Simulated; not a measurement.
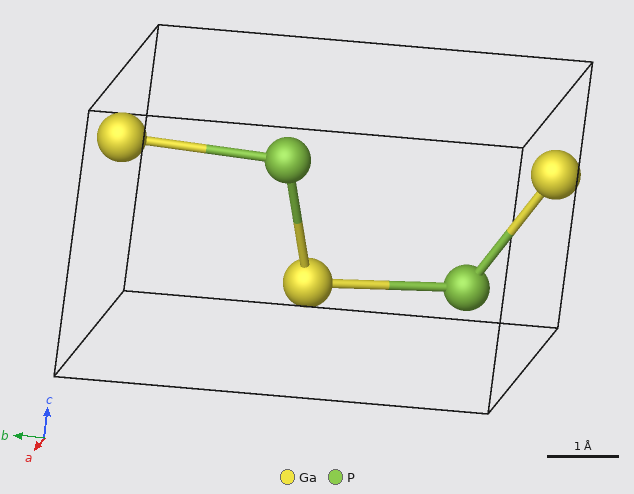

A ball-and-stick rendering, viewed from a general direction. The conventional unit cell is drawn as a box.

The box has a = 3.881 Å, b = 6.394 Å, c = 3.881 Å, α = 90.00°, β = 120.00°, γ = 90.00°.

Connected in the drawing: Ga–P up to 2.98 Å (cut-off distances).

What composition does the cell have?

GaP. The cell holds 2 Ga, 2 P, counting shared atoms by their share.

Which space group does it belong to?

P2_1 (No. 4), with Ga on 2a and P on 2a.

Does the bonding give isolated units, chains, sheets or a framework?

The bonds build a three-dimensional framework.

Origin of the cell: a structure listed in the Materials Project. The cell was then strained or its atoms displaced on purpose. It was the input of a calculation with the program.

The PBE single point behind this (4 atoms in its input) took 42 s of wall time on 2 threads of Intel Xeon at 2.5 GHz (Skylake/Cascade Lake), with a peak memory of 0.6 GiB. The host was shared with other jobs. The program was a development build.
